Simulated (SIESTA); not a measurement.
# Energy of AlN along an even scaling of the cell

System: AlN (P6₃mc, 4 atoms in the cell).
Method: Kohn-Sham DFT of a periodic cell, LDA, PseudoDojo 0.4 standard, converted to PSML, no spin polarisation (SIESTA 5.4.2).

The 7 runs differ only in the geometry, by an even scaling of the cell at fixed fractional positions. The structure derives from an entry of the Crystallography Open Database.

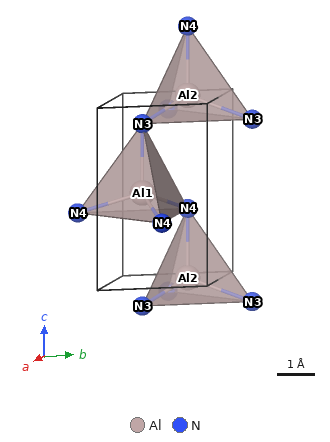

Figure 1. The structure of run 4 (polyhedral view of the cell of the calculation, seen slightly off an axis; polyhedra are completed across the faces of the cell; atoms are numbered from 1 in the order of the input). An atom can appear more than once, as a periodic image.

## Input of run 4
```
SystemName                      AlN
SystemLabel                     AlN
NumberOfSpecies                 2
NumberOfAtoms                   4
%block ChemicalSpeciesLabel
  1  13 Al
  2   7 N
%endblock ChemicalSpeciesLabel

LatticeConstant                 1.0 Ang
%block LatticeVectors
     3.1130000000     0.0000000000     0.0000000000
    -1.5565000000     2.6959370820     0.0000000000
     0.0000000000     0.0000000000     4.9810000000
%endblock LatticeVectors
AtomicCoordinatesFormat         Fractional
%block AtomicCoordinatesAndAtomicSpecies
     0.6666666667     0.3333333333     0.5000000000  1  Al
     0.3333333333     0.6666666667     0.0000000000  1  Al
     0.6666666667     0.3333333333     0.8800000000  2  N
     0.3333333333     0.6666666667     0.3800000000  2  N
%endblock AtomicCoordinatesAndAtomicSpecies

%block kgrid.MonkhorstPack
   10   0   0  0.0
    0  10   0  0.0
    0   0   6  0.0
%endblock kgrid.MonkhorstPack
XC.Functional                   LDA
XC.Authors                      PW92
PAO.BasisSize                   DZP
PAO.EnergyShift                 0.003 Ry
Mesh.Cutoff                     800 Ry
OccupationFunction              FD
ElectronicTemperature           0.05 eV
MaxSCFIterations                120
SCF.MustConverge                false
SCF.Mixer.Method                Pulay
SCF.Mixer.Weight                0.25
SCF.Mixer.History               8
SCF.DM.Tolerance                5.0e-05
SCF.H.Tolerance                 1.0e-03 eV
WriteForces                     true
Charge.Mulliken                 end
```

Command:
```bash
siesta < AlN.fdf > AlN.out 2>&1
```

Run 5 differs from it as follows:
```diff
-     3.1130000000     0.0000000000     0.0000000000
-    -1.5565000000     2.6959370820     0.0000000000
-     0.0000000000     0.0000000000     4.9810000000
+     3.1336164949     0.0000000000     0.0000000000
+    -1.5668082474     2.7137914903     0.0000000000
+     0.0000000000     0.0000000000     5.0139877163
```

## Results, with one run withheld

| run | volume per atom (Å³) | free energy per atom, from the lowest run given (meV) | pressure (GPa) | gap on the mesh (eV) |
| --- | --- | --- | --- | --- |
| 1 | 9.824 | 12.66 | 9.71 | 5.01 |
| 2 | 10.033 | 3.27 | 4.80 | 4.81 |
| 3 | 10.242 | 0.00 | 0.30 | 4.61 |
| 4 | 10.451 | 2.32 | −3.76 | 4.42 |
| 5 | 10.660 | ? | ? | ? |
| 6 | 10.869 | 21.65 | −10.81 | 4.05 |
| 7 | 11.078 | 37.75 | −13.80 | 3.87 |

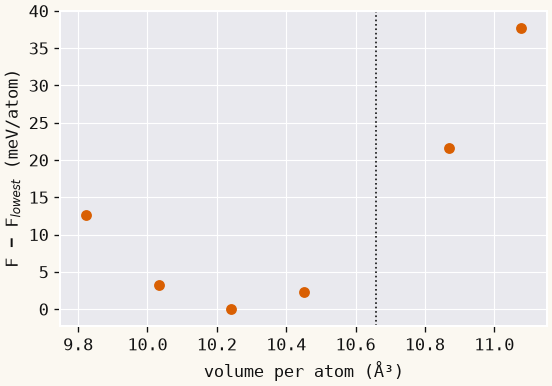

Figure 2. Free energy per atom of the runs given; the dotted line marks run 5.

What should run 5 give?

A cubic polynomial in V^(−2/3) (the Birch–Murnaghan form), fitted to the 6 runs given, misses them by at most 0.01 meV per atom. With x = V^(−2/3) − 0.20987 Å⁻², it reads F = 1.2902 − 1317.2 x + 3.3472e+05 x² − 1.4648e+05 x³ (meV per atom). At run 5 it gives 9.69 meV per atom, and the run itself gives 9.69. The slope of the fit gives a pressure −dF/dV of −7.46 GPa there, and the run prints −7.45 GPa. The fit has its minimum at 10.256 Å³ per atom, where V d²F/dV² gives 208 GPa. Cell shape and fractional positions are held, so this is the stiffness under even scaling; the relaxed bulk modulus wasn't computed. The gap on the mesh goes, without turning, from 5.01 eV in run 1 to 3.87 eV in run 7; run 5 has 4.23 eV. These are gaps of this functional on this mesh, which can miss the band edges; they aren't the measured gap.

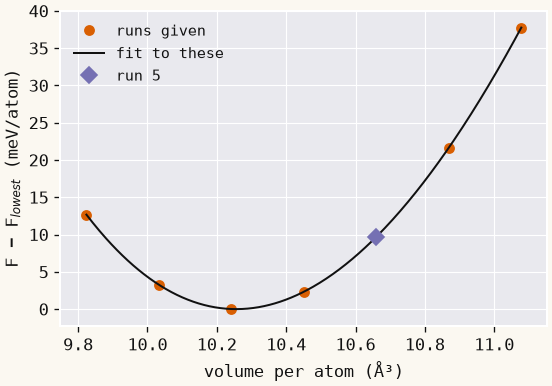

Figure 3. The fit and the withheld run.

## Some lines of the output (run 5)
```
[...]
outcell: Cell volume (Ang**3)        :     42.6389
stepf: Fermi-Dirac step function
siesta: Etot    =      -692.098832
siesta: FreeEng =      -692.098832
        iscf     Eharris(eV)        E_KS(eV)     FreeEng(eV)     dDmax    Ef(eV) dHmax(eV)
siesta: E_KS(eV) =             -698.2494
siesta: E_KS - E_eggbox =      -698.2494
siesta: Etot    =      -698.249446
siesta: FreeEng =      -698.249446
siesta:         Fermi =      -6.291700
siesta: Cell volume =         42.638860 Ang**3
    Orbital volume contribution        =           4.439668 eV
```

Notes: Points of doubt noted for this run: mulliken charges mean little with such far-reaching orbitals. With a small basis of atomic orbitals these values can differ much from converged plane-wave results.

Time and hardware: 7 timed runs behind this (LDA single point; inputs of 4 atoms) took 2.5 to 3.1 min of wall time each (median 2.9 min), on one thread of Intel Xeon Platinum 8488C (Sapphire Rapids). The hosts were shared with other jobs, which can slow a run.
